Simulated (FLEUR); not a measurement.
**A series of single points on Ba**

System: Ba (Fm-3m, 1 atom in the cell).
Method: Kohn-Sham DFT of a periodic cell, PBE, all-electron, no spin polarisation (FLEUR MaX-R8.1 (later development tree)).

The 7 runs differ only in the geometry, by an even scaling of the cell at fixed fractional positions. The structure derives from a Materials Project entry.

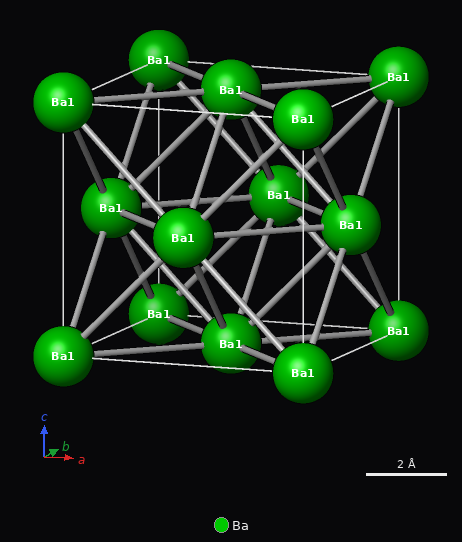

Figure 1. The structure of run 4 (ball-and-stick view of the cell 4 times as large as that of the calculation, set on its symmetry axes, seen slightly off an axis; atoms are numbered from 1 in the order of the input).

**Input of run 4**
```
<?xml version="1.0" encoding="UTF-8" standalone="no"?>
<fleurInput fleurInputVersion="0.39">
   <comment>
      Ba                                                                                                  
   </comment>
   <calculationSetup>
      <cutoffs Kmax="3.8" Gmax="11.8" GmaxXC="11.8" numbands="0"/>
      <scfLoop itmax="60" minDistance="0.00001" maxIterBroyd="15" imix="Anderson" alpha="0.05" precondParam="0.0" spinf="2.0" sdNocoIR="T"/>
      <coreElectrons ctail="T" frcor="F" kcrel="0" coretail_lmax="0"/>
      <xcFunctional name="pbe" relativisticCorrections="F"/>
      <magnetism jspins="1"/>
      <soc l_soc="F" theta="0.0" phi="0.0" spav="F"/>
      <expertModes spex="0" secvar="F"/>
      <geometryOptimization l_f="T" forcealpha="1.0" forcemix="BFGS" epsdisp="0.0005" epsforce="0.0002"/>
      <ldaU l_linMix="F" mixParam="0.05" spinf="1.0"/>
   </calculationSetup>
   <cell>
      <bzIntegration valenceElectrons="20.0" mode="hist" fermiSmearingEnergy="0.00183747">
         <kPointListSelection listName="default-1"/>
         <!-- k-points included here -->
         <xi:include xmlns:xi="http://www.w3.org/2001/XInclude" href="kpts.xml"> </xi:include>
      </bzIntegration>
      <!-- symmetry operations included here -->
      <xi:include xmlns:xi="http://www.w3.org/2001/XInclude" href="sym.xml"> </xi:include>
      <bulkLattice scale="1.0">
         <bravaisMatrix>
            <row-1>    0.0000000000000000     6.1088515078712922     6.1088515078712922</row-1>
            <row-2>    6.1088515078712922     0.0000000000000000     6.1088515078712922</row-2>
            <row-3>    6.1088515078712922     6.1088515078712922     0.0000000000000000</row-3>
         </bravaisMatrix>
      </bulkLattice>
   </cell>
   <atomSpecies>
      <species name="Barium (Ba)" element="Ba" atomicNumber="56">
         <mtSphere radius="2.66" gridPoints="879" logIncrement="0.015"/>
         <atomicCutoffs lmax="11" lnonsphr="8"/>
         <electronConfig flipSpins="F">
            <coreConfig>(1s1/2) (2s1/2) (2p1/2) (2p3/2) (3s1/2) (3p1/2) (3p3/2) (4s1/2) (3d3/2) (3d5/2) (4p1/2) (4p3/2)</coreConfig>
            <valenceConfig>(5s1/2) (4d3/2) (4d5/2) (5p1/2) (5p3/2) (6s1/2)</valenceConfig>
         </electronConfig>
         <energyParameters s="6" p="5" d="4" f="4"/>
         <lo type="SCLO" l="0" n="5" eDeriv="0"/>
         <lo type="HELO" l="1" n="6" eDeriv="0"/>
         <lo type="HELO" l="1" n="6" eDeriv="1"/>
         <lo type="HELO" l="2" n="5" eDeriv="0"/>
         <lo type="HELO" l="2" n="5" eDeriv="1"/>
         <lo type="SCLO" l="3" n="4" eDeriv="2"/>
      </species>
   </atomSpecies>
   <atomGroups>
      <atomGroup species="Barium (Ba)">
         <relPos label="                   1">.0000000000 .0000000000 .0000000000</relPos>
         <force calculate="T" relaxXYZ="TTT"/>
      </atomGroup>
   </atomGroups>
   <output dos="F" band="F" slice="F">
      <checks vchk="F" cdinf="F"/>
      <bandDOS minEnergy="-.5*Htr" maxEnergy="0.5*Htr" sigma="0.015" storeEVData="T"/>
      <vacuumDOS vacdos="F" integ="F" star="F" nstars="0" locx1="0.0" locy1="0.0" locx2="0.0" locy2="0.0" nstm="0" tworkf="0.0"/>
      <unfoldingBand unfoldBand="F" supercellX="1" supercellY="1" supercellZ="1"/>
      <plotting iplot="0" polar="F">
         <plot TwoD="T" vec1="  1.0  0.0  0.0" vec2="  0.0  1.0  0.0" vec3="  0.0  0.0  1.0" zero="  0.0  0.0  0.0" file="plot"/>
      </plotting>
      <chargeDensitySlicing numkpt="0" minEigenval="0.0" maxEigenval="0.0" nnne="0" pallst="F"/>
      <specialOutput eonly="F"/>
      <moessbauerParams electricFieldGradient="T" isomerShift="T" coreHyperfine="T" valenceHyperfine="T"/>
      <magneticCircularDichroism mcd="F" energyLo="-10.0" energyUp="0.0"/>
   </output>
  <!-- We include the file relax.xml here to enable relaxations (see documentation) -->
  <xi:include xmlns:xi="http://www.w3.org/2001/XInclude" href="relax.xml"> <xi:fallback/> </xi:include>
</fleurInput>
```

Command:
```bash
inpgen -f crystal.txt -profile fastHighL; fleur_MPI
```

Lattice vectors (Å) and fractional positions of run 4:
```
   0.000000    3.232665    3.232665
   3.232665    0.000000    3.232665
   3.232665    3.232665    0.000000
Ba  0.000000  0.000000  0.000000
```

Run 5 has the same physical settings and fractional positions; its lattice vectors (Å) are:
```
   0.000000    3.254074    3.254074
   3.254074    0.000000    3.254074
   3.254074    3.254074    0.000000
```

**Results, with one run withheld**

| run | volume per atom (Å³) | free energy per atom, from the lowest run given (meV) |
| --- | --- | --- |
| 1 | 63.510 | 0.80 |
| 2 | 64.861 | 0.00 |
| 3 | 66.212 | 0.80 |
| 4 | 67.563 | 2.97 |
| 5 | 68.915 | ? |
| 6 | 70.266 | 11.24 |
| 7 | 71.617 | 17.07 |

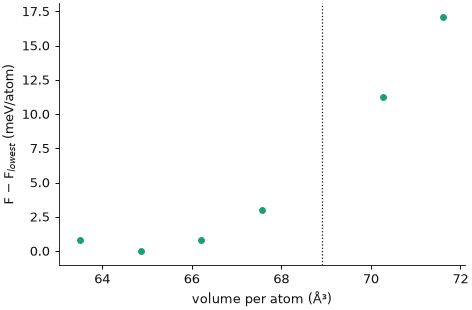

Figure 2. Free energy per atom of the runs given; the dotted line marks run 5.

What should run 5 give?

A cubic polynomial in V^(−2/3) (the Birch–Murnaghan form), fitted to the 6 runs given, misses them by at most 0.02 meV per atom. With x = V^(−2/3) − 0.06048 Å⁻², it reads F = 2.3205 − 3153.9 x + 1.0876e+06 x² − 7.7555e+06 x³ (meV per atom). At run 5 it gives 6.51 meV per atom, and the run itself gives 6.50. The fit has its minimum at 64.849 Å³ per atom, where V d²F/dV² gives 8.88 GPa: the bulk modulus at this level, since symmetry fixes the shape and the positions.

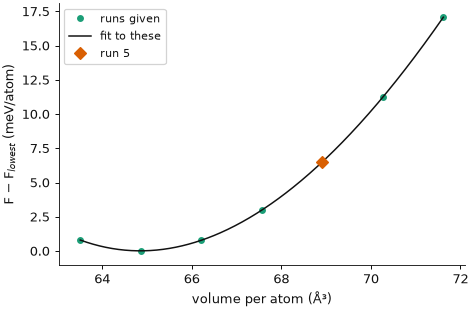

Figure 3. The fit and the withheld run.

**Output (run 5)**
```
Welcome to FLEUR        (www.flapw.de)
      MaX-Release 8.1          (www.max-centre.eu)

 ========== k-point set info ==========
 Selected k-point list: default-1
 k-point list type: mesh
 7 x 7 x 7
 Number of k points: 20

 ------------Calculation Setup---------------------------
 Number of MPI-tasks      :            1
 Number of PE/node        :            1
 Number of OMP-threads    :            1
 Most efficient MPI parallelization for:
           1           2           4           5          10          20
 Additional eigenvalue parallelization possible
 Number of basis functions:          486
 Approximate size of matrices (H+S) per k-point:         0.004 GB
 --------------------------------------------------------

 Iteration:     1   Distance:       2.64366644 me/bohr^3

 Iteration:     2   Distance:       2.49396245 me/bohr^3

 Iteration:     3   Distance:       0.47102299 me/bohr^3

 Iteration:     4   Distance:       0.31840480 me/bohr^3

 Iteration:     5   Distance:       0.03798204 me/bohr^3

 Iteration:     6   Distance:       0.00659807 me/bohr^3

 Iteration:     7   Distance:       0.00568449 me/bohr^3

 Iteration:     8   Distance:       0.00110060 me/bohr^3

 Iteration:     9   Distance:       0.00012299 me/bohr^3

 Iteration:    10   Distance:       0.00009022 me/bohr^3

 Iteration:    11   Distance:       0.00000511 me/bohr^3

 ********************************************************************
 Run finished successfully
 Stop message:
   all done
 ********************************************************************
```

Wall time of the runs: PBE equation of state (6 runs), 16 to 19 s each; PBE single point, 25 s. They ran on one thread of Arm Neoverse V1. Each time covers all that its run computed. The hosts were shared with other jobs.
